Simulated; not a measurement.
## Electronic structure of SnO$_{2}$ in real space

Input file:

```
crystal:
  lattice:
    - [0.0, 3.7061740619, 4.3549526356]
    - [-3.2096408885, -1.853087031, 4.3549526356]
    - [3.2096408885, -1.853087031, 4.3549526356]
  atoms:
    - { symbol: Sn, position: [0.4954075275, 0.4954075276, 0.4954075276] }
    - { symbol: Sn, position: [0.5, 0.0, 0.0] }
    - { symbol: Sn, position: [0.0, 0.0, 0.5] }
    - { symbol: Sn, position: [0.0, 0.5, 0.0] }
    - { symbol: O, position: [0.2412464623, 0.2412464623, 0.2412464623] }
    - { symbol: O, position: [0.2412464623, 0.7412464623, 0.7412464623] }
    - { symbol: O, position: [0.7412464623, 0.7412464623, 0.2412464623] }
    - { symbol: O, position: [0.7412464623, 0.2412464623, 0.7412464623] }
    - { symbol: O, position: [0.7587535377, 0.7587535377, 0.7587535377] }
    - { symbol: O, position: [0.7587535377, 0.2587535377, 0.2587535377] }
    - { symbol: O, position: [0.2587535377, 0.2587535377, 0.7587535377] }
    - { symbol: O, position: [0.2587535377, 0.7587535377, 0.2587535377] }
basis:
  ecutwfc: 500
kpoints:
  mp_grid: { grid: [6, 6, 6] }
hamiltonian:
  xc: r2scan
scf:
  occupations: { method: gaussian, width: 0.05 }
output:
  forces: true
  stress: true
  eigenvalues: true
  write_density: true
  write_potential: true
  elf: true
  volumetric_format: npy
```

Launched as:

```sh
dft run input.yaml --threads 1 --pin off --max-ram 2560MiB --backend cpu --events-out ev --progress --plain --runs-dir out
```

Below, planes, directions and counts refer to the conventional cell (a = 6.42 Å, b = 6.42 Å, c = 13.06 Å, α = 90.00°, β = 90.00°, γ = 120.00°).

Space group R3m; a structure from a database of computed crystals, not necessarily the ambient phase; changed on purpose from its base cell (atom 1 (Sn) moved -0.060 A along Cartesian [0 0 1]); not relaxed (largest force 0.7 eV/Å).

The calculation used DFT r2SCAN, scalar-relativistic, plane waves, PAW.

In a PAW calculation such maps are meaningful between the atoms, not at the nuclei.

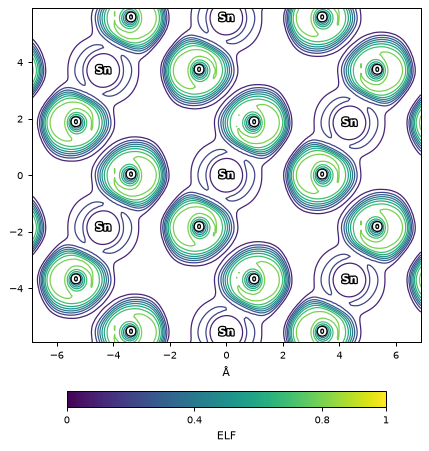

Figure 1. Electron localisation function on the (110) plane of the conventional cell.

Describe what can be read from this map.

Answer.
- The section cuts through Sn and O sites.
- Sn–O (2.09 Å): the ELF peaks at about 0.80 in the valence shell of O, 0.6 Å from its nucleus, and is about 0.25 at the midpoint (no localised pair shows between them).
- The ELF also peaks beside O, away from the bonds: lone-pair regions.

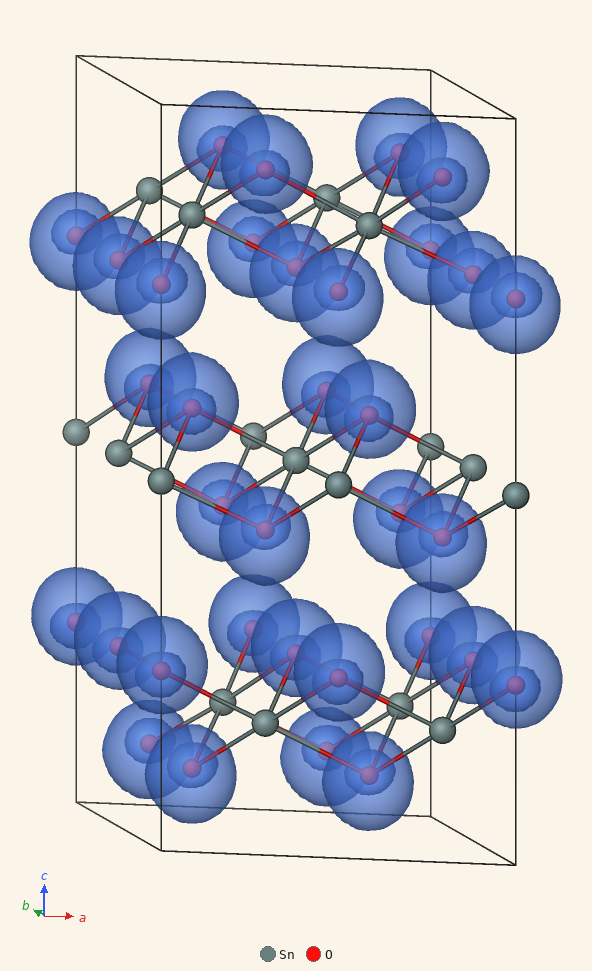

Figure 2. Isosurface of the electron localisation function at 0.75 (blue), seen slightly off an axis. Core shells and regions of very low density are left out. Sticks mark near contacts.

What do the ELF domains correspond to?

Answer. The ELF exceeds this value in 24 regions wrapped around O (the valence shell of each), counted in one cell of 36 atoms. Any copies at cell faces, edges or corners count once.


Sn–O (2.07 Å): the ELF peaks at about 0.80 in the valence shell of O, 0.6 Å from its nucleus, and is about 0.25 at the midpoint; no shared electron pair shows on this line. Sn–O (2.12 Å): the ELF peaks at about 0.80 in the valence shell of O, 0.6 Å from its nucleus, and is about 0.25 at the midpoint: no localised pair shows between them.

Does the calculation give a band gap?

Answer. It is gapped, with a Kohn–Sham gap of 2.4 eV at the computed k-points, an upper bound to the gap of this method.

Time and hardware: the r2SCAN single point behind this (12 atoms in its input) took 83 s (wall time) on one thread of Arm Neoverse V1, with a peak memory of 0.82 GiB. The host was shared, so the time is rough. The program was a development build.
